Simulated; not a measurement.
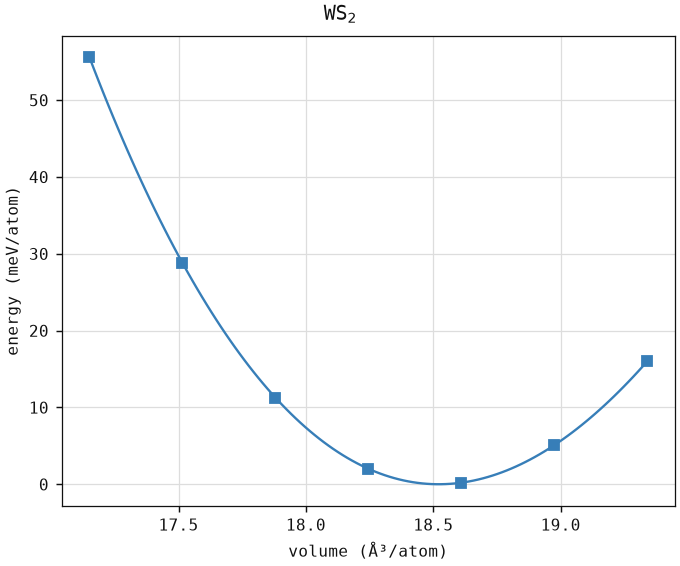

Plotted: energy against volume for WS₂, space group P6_3/mmc (No. 194).

Structure:
```
CELL_PARAMETERS angstrom
3.18000 0.00000 0.00000
-1.59000 2.75396 0.00000
0.00000 0.00000 12.50000
ATOMIC_POSITIONS crystal
W 0.66667 0.33333 0.75000
W 0.33333 0.66667 0.25000
S 0.66667 0.33333 0.37500
S 0.33333 0.66667 0.87500
S 0.66667 0.33333 0.12500
S 0.33333 0.66667 0.62500
```

Calculation: plane-wave DFT, no spin polarisation; energies at scaled volumes of the given cell, shape and fractions fixed, counted from the fit's minimum, third-order Birch-Murnaghan fit. Level: PBE.

```json
{"setting": "k mesh", "value": "10×10×3"}
{"setting": "occupations", "value": "Fermi–Dirac"}
{"setting": "smearing width", "value": "0.05 eV"}
{"setting": "potentials", "value": "built-in PAW earlier set"}
{"setting": "wave cutoff", "value": "760 eV"}
{"setting": "density cutoff", "value": "3800 eV"}
```

From this curve and the settings, what does the calculation give for the pressure at the same points?

The pressure falls from 13.92 GPa at volume 17.15 Å³/atom to −6.02 GPa at 19.34 Å³/atom, and changes sign near 18.52 Å³/atom.

| volume (Å³/atom) | pressure (GPa) |
| --- | --- |
| 17.15 | 13.92 |
| 17.52 | 9.65 |
| 17.88 | 5.82 |
| 18.25 | 2.37 |
| 18.61 | −0.73 |
| 18.97 | −3.51 |
| 19.34 | −6.02 |

Keep in mind: the atomic fractions, and in a volume scan the shape, are frozen while scaling, which makes layered, chain and framework solids too stiff.

Timing: the PBE equation of state behind this (6 atoms in its input) took 90 s on 2 threads of Arm Neoverse V1. The host was shared with other jobs. The program was a development build.
